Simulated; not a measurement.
# TiCl3: one candidate of a structure search, part 2 of 4

Aim: relax a trial structure of TiCl3 and see where it ends.

DFT PBE, scalar-relativistic, plane waves, PAW. Earlier steps stand in the parts before.

## 3. Relaxation on the finer mesh

The input, input.yaml:

```yaml
crystal:
  lattice:
    - [3.07650114, 1.77621876, 5.86633015]
    - [-3.07650114, 1.77621876, 5.86633015]
    - [0.0, -3.55243752, 5.86633015]
  atoms:
    - { symbol: Ti, position: [0.33339, 0.33339, 0.33339], spin: 0.86 }
    - { symbol: Ti, position: [0.66661, 0.66661, 0.66661], spin: 0.86 }
    - { symbol: Cl, position: [0.72330001, 0.4339, 0.0783] }
    - { symbol: Cl, position: [0.0783, 0.72330001, 0.4339] }
    - { symbol: Cl, position: [0.4339, 0.0783, 0.72330001] }
    - { symbol: Cl, position: [0.27669999, 0.5661, 0.9217] }
    - { symbol: Cl, position: [0.9217, 0.27669999, 0.5661] }
    - { symbol: Cl, position: [0.5661, 0.9217, 0.27669999] }
basis:
  ecutwfc: 420
kpoints:
  mp_grid: { grid: [6, 6, 6] }
hamiltonian:
  xc: pbe
scf:
  occupations: { method: gaussian, width: 0.1 }
output:
  forces: true
  stress: true
  eigenvalues: true
  populations: true
  write_density: true
  write_potential: true
  elf: true
  volumetric_format: npy
magnetization:
  spin_polarized: true
relax:
  adjacent_minimum: "off"
  f_tol: 0.01
  max_steps: 80
  cell: { stress_tol: 0.05 }
```

Launch:

```
dft run input.yaml --threads 1 --pin off --max-ram 2560MiB --backend cpu --events-out ev --progress --plain --runs-dir out
```

What it wrote:

```text
Warning: RAYON_NUM_THREADS=1 ignored (pool sized by the plan → 1); use --threads N
Engine: dft, x86_64-unknown-linux-gnu
Pseudopotentials: kind: paw
Pseudopotential: Ti, paw, valence charge 12, recommended cutoff 420 eV (normal), Ti.paw
Pseudopotential: Cl, paw, valence charge 7, recommended cutoff 420 eV (normal), Cl.paw
Functional definition: PBE
  parameter kappa = 0.804
  parameter beta = 0.06672455060314922
  exchange = pbe_x(kappa = kappa, mu = beta*pi^2/3)
  correlation = pbe_c(beta = beta)
Crystal: 8 atoms, lattice volume = 192.341 Å³
Basis set: ecut = 420 eV, 3787 PW (Γ), exchange–correlation on 96×96×96 points (8 copies of the dense FFT grid, shifted against one another)
Bands: 42, of which v1, the nominal top of the filled ones, is band 33 counted from 1 (32 counted from 0)
Symmetry: 6 space group operations
Space group: R-3 (ITA 148), of the structure as read, at distance tolerance 5.8e-5 Å
Magnetic group: BNS 148.17 (UNI 1247), of the structure as read, at distance tolerance 5.8e-5 Å
k-points: 40 of 216
Non-local potential: Ti, projectors of the file, l = 0: 3, l = 1: 2, l = 2: 3, l = 3: 1
Non-local potential: Cl, projectors of the file, l = 0: 2, l = 1: 2, l = 2: 2
PAW form: soft (Blöchl's): semilocal exchange-correlation on the pseudo side does not see the compensation charge
PAW one-centre angular grid: Ti, 590 points (default); XC on 64 Gauss nodes
PAW one-centre angular grid: Cl, 110 points (default); XC on 64 Gauss nodes
Initial density: superposition of atomic densities (chi_scale 0.1, normalization cell, long waves kept (reshape's long-wave potential 0.09 eV rms))
Starting moments: Σ|m| = 1.72 μB on 2 of 8 sites
Initial wavefunctions: pseudopotential atomic-orbital guess
Functional: x = pbe(κ = 0.804, μ = 0.2195149727645171), c = pbe(β = 0.06672455060314922)
SCF iter   1: F=—  HF=-11492.651305 eV  |F-HF|=—  |Δ(HF+E_count)|=         —  Δρ=4.60e-2 (↑4.60e-2 ↓3.37e-2)  dr2=2.95e1  dr2_m=1.54e-1  M=2.000 μB ∫|m|=2.135 μB  β_m=0.30  ethr=3.10e-3  ⟨swp⟩=6.9  Hψ=14268  notcnv=0
Mixer restart at iter 1: flushing history
preconditioner: auto → Kerker (q_TF=auto, 2.283 Å⁻¹)  [metal: Δε(μ)=0.001 eV  Ē_g=7.256 eV  σ=0.100 eV  W_gap=0.01  n_scr=34 (ndim 8)  ℏωp=18.9 eV  f_vac=0.039  D(μ)=9.51/eV (n_scr^D=88)]
spin=Collinear: Kerker preconditioning applied to the charge; magnetization (m = ρ↑ − ρ↓) channel mixes plain (no charge-response kernel on spin).
SCF iter   2: F=—  HF=-11491.422958 eV  |F-HF|=—  |Δ(HF+E_count)|=    1.23e0  Δρ=2.45e-2 (↑2.45e-2 ↓1.91e-2)  dr2=1.20e1  dr2_m=5.53e-2  M=2.000 μB ∫|m|=2.163 μB  β_m=0.48  ethr=3.10e-3  ⟨swp⟩=3.0  Hψ=7598  notcnv=0  defer=130
SCF iter   3: F=—  HF=-11489.291433 eV  |F-HF|=—  |Δ(HF+E_count)|=    2.13e0  Δρ=7.42e-3 (↑7.42e-3 ↓6.67e-3)  dr2=1.51e0  dr2_m=3.99e-3  M=2.000 μB ∫|m|=2.199 μB  β_m=0.68  ethr=3.10e-3  ⟨swp⟩=3.2  Hψ=6345  notcnv=0  defer=130
SCF iter   4: F=—  HF=-11489.044308 eV  |F-HF|=—  |Δ(HF+E_count)|=   2.47e-1  Δρ=4.74e-3 (↑4.74e-3 ↓3.75e-3)  dr2=2.11e-1  dr2_m=1.50e-3  M=2.000 μB ∫|m|=2.208 μB  β_m=0.84  ethr=2.29e-3  ⟨swp⟩=2.3  Hψ=5717  notcnv=0  defer=160
SCF iter   5: F=—  HF=-11489.080574 eV  |F-HF|=—  |Δ(HF+E_count)|=         —  Δρ=1.83e-3 (↑1.83e-3 ↓1.12e-3)  dr2=3.09e-2  dr2_m=8.91e-4  M=2.000 μB ∫|m|=2.198 μB  β_m=0.84  ethr=3.19e-4  ⟨swp⟩=2.5  Hψ=6467  notcnv=0  defer=160
Mixer restart at iter 5: flushing history
SCF iter   6: F=—  HF=-11489.092480 eV  |F-HF|=—  |Δ(HF+E_count)|=   1.19e-2  Δρ=9.43e-4 (↑9.43e-4 ↓6.05e-4)  dr2=1.36e-2  dr2_m=2.49e-4  M=2.000 μB ∫|m|=2.192 μB  β_m=0.92  ethr=4.68e-5  ⟨swp⟩=2.5  Hψ=5358  notcnv=0  defer=160
SCF iter   7: F=—  HF=-11489.096456 eV  |F-HF|=—  |Δ(HF+E_count)|=   3.98e-3  Δρ=5.79e-4 (↑5.79e-4 ↓3.04e-4)  dr2=2.99e-3  dr2_m=1.06e-4  M=2.000 μB ∫|m|=2.188 μB  β_m=0.96  ethr=2.05e-5  ⟨swp⟩=2.8  Hψ=5850  notcnv=0  defer=160
SCF iter   8: F=—  HF=-11489.097919 eV  |F-HF|=—  |Δ(HF+E_count)|=   1.46e-3  Δρ=3.45e-4 (↑3.45e-4 ↓1.76e-4)  dr2=5.81e-4  dr2_m=2.65e-5  M=2.000 μB ∫|m|=2.184 μB  β_m=0.98  ethr=4.53e-6  ⟨swp⟩=2.5  Hψ=6799  notcnv=0  defer=160
SCF iter   9: F=—  HF=-11489.097920 eV  |F-HF|=—  |Δ(HF+E_count)|=   8.34e-7  Δρ=1.86e-4 (↑1.86e-4 ↓7.14e-5)  dr2=8.95e-5  dr2_m=1.10e-5  M=2.000 μB ∫|m|=2.185 μB  β_m=0.99  ethr=8.81e-7  ⟨swp⟩=2.1  Hψ=5737  notcnv=0  defer=160
SCF iter  10: F=—  HF=-11489.097983 eV  |F-HF|=—  |Δ(HF+E_count)|=   6.33e-5  Δρ=1.02e-4 (↑1.02e-4 ↓2.39e-5)  dr2=1.63e-5  dr2_m=4.17e-6  M=2.000 μB ∫|m|=2.185 μB  β_m=0.99  ethr=1.36e-7  ⟨swp⟩=2.2  Hψ=5913  notcnv=0  defer=160
SCF iter  11: F=—  HF=-11489.098003 eV  |F-HF|=—  |Δ(HF+E_count)|=   2.00e-5  Δρ=2.07e-5 (↑2.07e-5 ↓8.61e-6)  dr2=1.30e-6  dr2_m=1.91e-7  M=2.000 μB ∫|m|=2.185 μB  β_m=1.00  ethr=2.48e-8  ⟨swp⟩=2.0  Hψ=6054  notcnv=0  defer=160
SCF iter  12: F=—  HF=-11489.098004 eV  |F-HF|=—  |Δ(HF+E_count)|=   5.75e-7  Δρ=6.23e-6 (↑6.23e-6 ↓2.83e-6)  dr2=1.98e-7  dr2_m=1.42e-8  M=2.000 μB ∫|m|=2.185 μB  β_m=1.00  ethr=1.97e-9  ⟨swp⟩=2.0  Hψ=6027  notcnv=0  defer=160
SCF iter  13: F=-11489.098004 eV  HF=-11489.098004 eV  |F-HF|=3.58e-9  |Δ(HF+E_count)|=   1.98e-7  Δρ=1.47e-6 (↑1.47e-6 ↓8.87e-7)  dr2=2.38e-8  dr2_m=5.26e-10  M=2.000 μB ∫|m|=2.185 μB  ethr=1.52e-10  ⟨swp⟩=9.5  Hψ=23003  notcnv=0
SCF 1 converged in 13 iterations: F = -11489.098004 eV  dr2 = 2.38e-8
relax step   1: F+E_penalty+E_count = -11489.09800416 eV  Δ(F+E_penalty+E_count) = +0.000e0 eV  max|allowed force component| = 4.856e-2 eV/Å  Δτ_max = 0.0000 Å  P = +0.871 GPa  Ω = 192.341 Å³  (13 SCF iters, dr2 threshold 1.00e-7 eV, accepted)
[... from here on, the SCF cycles and remarks between the steps are left out ...]
relax step   2: F+E_penalty+E_count = -11489.15360792 eV  Δ(F+E_penalty+E_count) = -5.560e-2 eV  max|allowed force component| = 8.104e-2 eV/Å  Δτ_max = 0.0690 Å  P = +0.378 GPa  Ω = 202.376 Å³  energy of the carried Pulay correction = -4.047e-4 eV  (10 SCF iters, dr2 threshold 8.00e-7 eV, accepted)
relax step   3: F+E_penalty+E_count = -11489.17387313 eV  Δ(F+E_penalty+E_count) = -2.027e-2 eV  max|allowed force component| = 1.605e-2 eV/Å  Δτ_max = 0.0201 Å  P = +0.009 GPa  Ω = 206.886 Å³  energy of the carried Pulay correction = -5.800e-4 eV  (9 SCF iters, dr2 threshold 8.00e-7 eV, accepted)
relax step   4: F+E_penalty+E_count = -11489.17747681 eV  Δ(F+E_penalty+E_count) = -3.604e-3 eV  max|allowed force component| = 5.544e-3 eV/Å  Δτ_max = 0.0238 Å  P = +0.037 GPa  Ω = 209.977 Å³  energy of the carried Pulay correction = -6.978e-4 eV  (10 SCF iters, dr2 threshold 4.62e-8 eV, accepted)
relax step   5: F+E_penalty+E_count = -11489.17768922 eV  Δ(F+E_penalty+E_count) = -2.124e-4 eV  max|allowed force component| = 1.550e-3 eV/Å  Δτ_max = 0.0078 Å  P = +0.015 GPa  Ω = 211.037 Å³  energy of the carried Pulay correction = -7.379e-4 eV  (13 SCF iters, accepted)
relax step   6: F+E_penalty+E_count = -11489.18323984 eV  Δ(F+E_penalty+E_count) = -5.551e-3 eV  max|allowed force component| = 1.083e-3 eV/Å  Δτ_max = 0.0000 Å  P = +0.073 GPa  Ω = 211.037 Å³  stress off target by 1.53e-1 GPa  SCF on the basis re-selected at this cell (its energy is not comparable with the rows above)  (12 SCF iters)
relax step   7: F+E_penalty+E_count = -11489.18527932 eV  Δ(F+E_penalty+E_count) = -2.039e-3 eV  max|allowed force component| = 2.562e-3 eV/Å  Δτ_max = 0.0180 Å  P = +0.053 GPa  Ω = 213.984 Å³  energy of the carried Pulay correction = -1.135e-4 eV  (10 SCF iters, dr2 threshold 5.85e-8 eV, accepted)
relax step   8: F+E_penalty+E_count = -11489.18624568 eV  Δ(F+E_penalty+E_count) = -9.664e-4 eV  max|allowed force component| = 4.455e-3 eV/Å  Δτ_max = 0.0207 Å  P = +0.038 GPa  Ω = 217.709 Å³  energy of the carried Pulay correction = -2.972e-4 eV  (9 SCF iters, dr2 threshold 2.30e-8 eV, accepted)
relax step   9: F+E_penalty+E_count = -11489.18628471 eV  Δ(F+E_penalty+E_count) = -3.903e-5 eV  max|allowed force component| = 1.069e-3 eV/Å  Δτ_max = 0.0070 Å  P = +0.008 GPa  Ω = 219.173 Å³  energy of the carried Pulay correction = -3.841e-4 eV  (11 SCF iters, accepted)
relax step  10: F+E_penalty+E_count = -11489.18671045 eV  Δ(F+E_penalty+E_count) = -4.257e-4 eV  max|allowed force component| = 1.044e-3 eV/Å  Δτ_max = 0.0000 Å  P = +0.007 GPa  Ω = 219.173 Å³  stress off target by 1.49e-2 GPa  SCF on the basis re-selected at this cell (its energy is not comparable with the rows above)  (10 SCF iters)
basis re-selected at this cell: Δ(F+E_penalty+E_count) = -4.257e-4 eV, ΔP = -0.001 GPa vs the last step (what re-selecting the basis moved, of the pressure what is left beyond the Pulay correction that the steps carried, after the strain that the cell walked since its last selection, with what the two solves' SCF thresholds leave and, on support functions, any second-order correction that the steps lacked; it is no measure of the basis error at this ecutwfc). The dense FFT grid was sized anew with the basis: this SCF ran on 54×54×54 points, the steps before it on 50×50×50, so part of this shift can come from that change (see relax.cell in the input reference). This SCF's stress stands 1.49e-2 GPa from its target on what of the cell is left free (relax.cell.stress_tol is 5.00e-2 GPa) and its largest allowed force component is 1.04e-3 eV/Å (relax.f_tol is 1.00e-2 eV/Å): within both
SCF converged after 10 iterations
Magnetization: 2.0000 μB (34.0000 up, 32.0000 down)
Absolute magnetization: 2.1763 μB (∫|ρ↑−ρ↓|, with the PAW one-centre terms)
Spin contamination: 0.0141 ħ² per cell (⟨S²⟩ above its minimum at these occupations)
Per-site moments (μB) at R_I (Å): [(0.7761161263495703, 1.0012301845383447), (0.776116126349571, 1.001230184538346), (-0.0027276515453959894, 1.0012301845383462), (-0.0027276515453959847, 1.0012301845383462), (-0.002727651545396065, 1.001230184538346), (-0.0027276515453960475, 1.001230184538345), (-0.002727651545395957, 1.0012301845383447), (-0.002727651545395957, 1.001230184538345)]
Free energy (F): -11489.186710 eV
Harris-Foulkes:  -11489.186710 eV  (|F-HF|=7.09e-11)
Internal energy: -11489.163842 eV  (E = F + TS)
E sigma→0 (E₀):  -11489.175276 eV
Entropy (-TS):   -0.022869 eV (-2.859 meV/atom)
Fermi energy:    3.905588 eV
--- Per-component energies (eV) ---
  E_band       = -733.821239
  E_kinetic    = 1506.231528
  E_local      = -5654.840960  (includes V_loc(G=0)·N_el)
  E_nonlocal   = 186.751464
  E_hartree    = 2261.109691
  E_xc         = -836.198508
  E_vxc        = -973.968258  (∫ρ·V_xc dr)
  E_paw        = -6049.492152  (= ΣΔE_a)
  E_vpaw       = -320.215463  (= ΣTr[D̂ρ^β])
  E_aug_tail   = 0.000784  (compensation charges beyond the density's cutoff)
  E_ewald      = -2902.725688
  E_smearing   = -0.022869  (= −TS)
  E_closure    = 0.000000  (closes the sum)
  Σ components = -11489.186710   (vs F -11489.186710, Δ=0.00e0)
--- Forces (eV/Å), atoms counted from 1 ---
  atom   1  Ti     0.00000000    -0.00000000     0.00104432
  atom   2  Ti    -0.00000000     0.00000000    -0.00104432
  atom   3  Cl    -0.00025114    -0.00033087     0.00097520
  atom   4  Cl     0.00041211    -0.00005206     0.00097520
  atom   5  Cl    -0.00016097     0.00038293     0.00097520
  atom   6  Cl     0.00025114     0.00033087    -0.00097520
  atom   7  Cl    -0.00041211     0.00005206    -0.00097520
  atom   8  Cl     0.00016097    -0.00038293    -0.00097520
  max |Σ_I F_I| component: 2.17e-19 eV/Å
--- Stress (GPa, compression-positive) ---
        0.003767      -0.000000      -0.000000
        0.000000       0.003767      -0.000000
       -0.000000      -0.000000       0.014916
  P = ⅓ Tr σ = 0.0075 GPa (0.075 kbar)
--- Band table (eV; the first three rows and the last of 80) ---
  k-point 0 ↑: bands = ["-54.6733", "-54.6676", "-30.9814", "-30.9814", "-30.9370", "-30.9370", "-30.8512", "-30.8349", "-12.6579", "-11.9706", "-11.7957", "-11.7957", "-11.7953", "-11.7953", "-2.0099", "-1.9398", "-1.3413", "-1.3413", "-1.3246", "-1.3246", "-0.9462", "-0.7580", "-0.7580", "-0.4073", "-0.2690", "-0.2690", "0.2347", "0.7154", "0.8342", "0.8342", "1.1128", "1.1128", "3.8904", "3.9173", "3.9231", "3.9231", "4.2070", "4.2070", "5.8926", "5.8926", "5.9600", "5.9600"]
[... 3 lines left out ...]
--- Relaxed structure (8 steps of the walk, 8 accepted, 2 SCFs on fresh bases) ---
  F+E_penalty+E_count = -11489.18671045 eV   max|allowed force component| = 1.044e-3 eV/Å   (the final SCF, on the basis selected at the relaxed cell)
  cell:  # Å, volume = 219.1731 Å³
    - [3.0587175877187818, 1.7659514226444817, 6.762663639847319]
    - [-3.0587175877187818, 1.7659514226444817, 6.762663639847319]
    - [-7.277417471055899e-19, -3.5319028452889634, 6.762663639847319]
  atoms:
    - { symbol: Ti, position: [0.33332200224388303, 0.33332200224388303, 0.33332200224388303] }
    - { symbol: Ti, position: [0.666677997756117, 0.666677997756117, 0.666677997756117] }
    - { symbol: Cl, position: [0.71594897787231, 0.4223346559830722, 0.06911710682196698] }
    - { symbol: Cl, position: [0.06911710682196692, 0.7159489778723102, 0.4223346559830722] }
    - { symbol: Cl, position: [0.4223346559830721, 0.06911710682196692, 0.7159489778723102] }
    - { symbol: Cl, position: [0.2840510221276902, 0.5776653440169282, 0.9308828931780333] }
    - { symbol: Cl, position: [0.9308828931780333, 0.2840510221276901, 0.5776653440169282] }
    - { symbol: Cl, position: [0.5776653440169282, 0.9308828931780332, 0.2840510221276903] }
--- Löwdin populations: 8 sites ---
  site symbol       q [e]    m [muB]
     0     Ti     11.0278     1.0061
     1     Ti     11.0278     1.0061
     2     Cl      7.2757    -0.0091
     3     Cl      7.2757    -0.0091
     4     Cl      7.2757    -0.0091
     5     Cl      7.2757    -0.0091
     6     Cl      7.2757    -0.0091
     7     Cl      7.2757    -0.0091
  spilling = 0.004394 (of n_electrons = 66.000000)
```

Wall time 5.5 min (1 thread of Intel Xeon 6975P-C (Granite Rapids), shared host); peak memory 0.94 GiB.

The steps of the relaxation:

```csv
step,E - E(step 1) (eV/cell),largest force component (eV/Å),pressure (GPa),volume (Å³)
1,0.0000,0.0486,0.87,192.34
2,-0.0556,0.0810,0.38,202.38
3,-0.0759,0.0160,0.01,206.89
4,-0.0795,0.0055,0.04,209.98
5,-0.0797,0.0015,0.01,211.04
6,-0.0852,0.0011,0.07,211.04
7,-0.0873,0.0026,0.05,213.98
8,-0.0882,0.0045,0.04,217.71
9,-0.0883,0.0011,0.01,219.17
10,-0.0887,0.0010,0.01,219.17
```

Step 1 is the start. Steps 6, 10 each repeat the geometry before them on a plane-wave basis chosen anew, so the energy can jump there without any move.

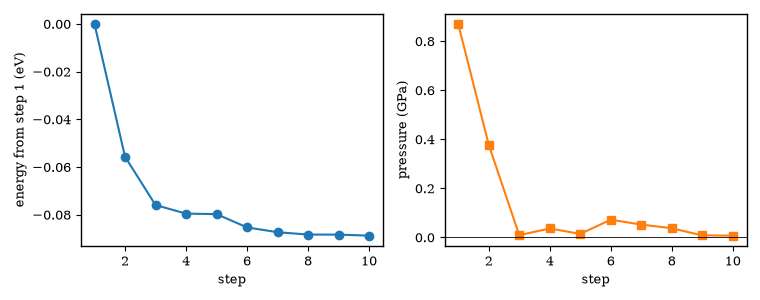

Energy and pressure along the relaxation.

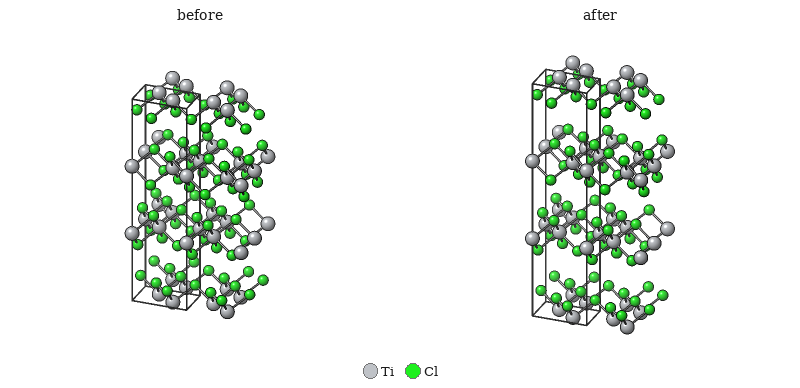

The structure before (left) and after (right) the relaxation, drawn at the same scale.

Lengths and angles in the start's conventional setting:

|  | before | after | change |
| --- | --- | --- | --- |
| a (Å) | 6.153 | 6.117 | -0.6 % |
| b (Å) | 6.153 | 6.117 | -0.6 % |
| c (Å) | 17.599 | 20.288 | +15.3 % |
| volume (Å³/atom) | 24.04 | 27.40 | +14.0 % |
| shortest distance (Å) | 2.420 | 2.427 | +0.3 % |
| space group (0.01 Å) | R-3 | R-3 | same |

The end holds layers, chains or molecules that no bond joins, and this functional has no dispersion term, so the space between them comes out too large.

Forces and stress were held to the start's 6 operations: a distortion of lower symmetry was not tested.

By site:

```tsv
atom	moment in the atom's sphere (μB)	Löwdin electrons
Ti1	0.78	11.03
Ti2	0.78	11.03
Cl3	0.00	7.28
Cl4	0.00	7.28
Cl5	0.00	7.28
Cl6	0.00	7.28
Cl7	0.00	7.28
Cl8	0.00	7.28
```

The Löwdin counts miss 0.29 of the 66 electrons, which the atomic orbitals do not span, so they are no charges.

The maps below are laid out on this run's own conventional cell (a, b, c = 6.117, 6.117, 20.288 Å).

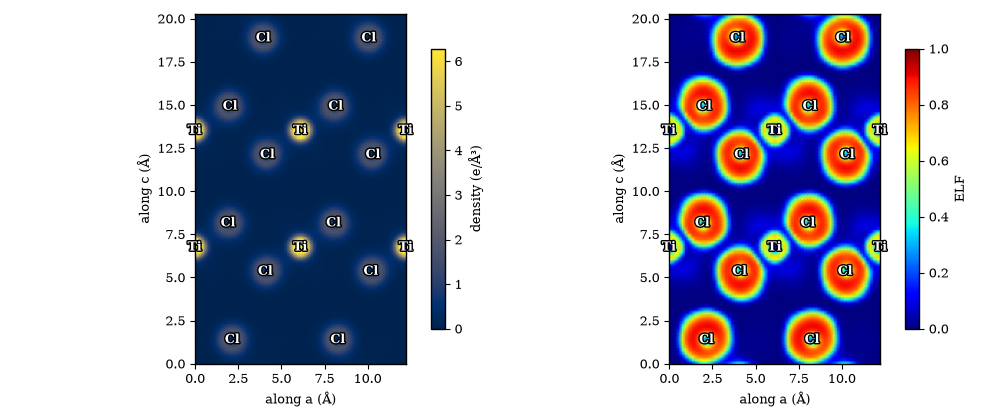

Density (left) and ELF (right) in a lattice plane of the grid's cell (edges 6.12 and 20.29 Å, at 0.000 of the third edge), which holds Ti and Cl. Only atoms in the plane are labelled; the density scale stops at 6.28 e/Å³. Both are smooth fields of the valence electrons: close to the nuclei they are not physical.

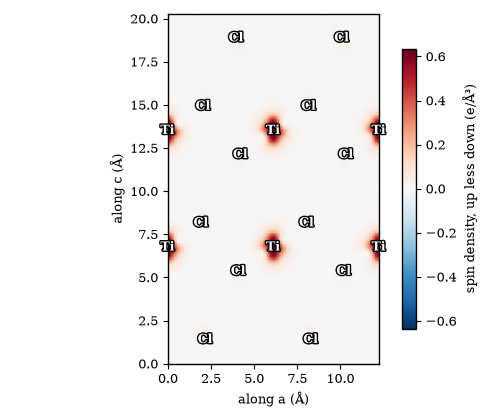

Spin density in a lattice plane of the grid's cell (edges 6.12 and 20.29 Å, at 0.000 of the third edge), which holds Ti and Cl.

The highest ELF values outside the cores: 0.90 in the shell around Cl, 0.8 Å from Cl; 0.90 beside Cl, off the lines to its neighbours, 0.8 Å from Cl.

[end of part 2 of 4]
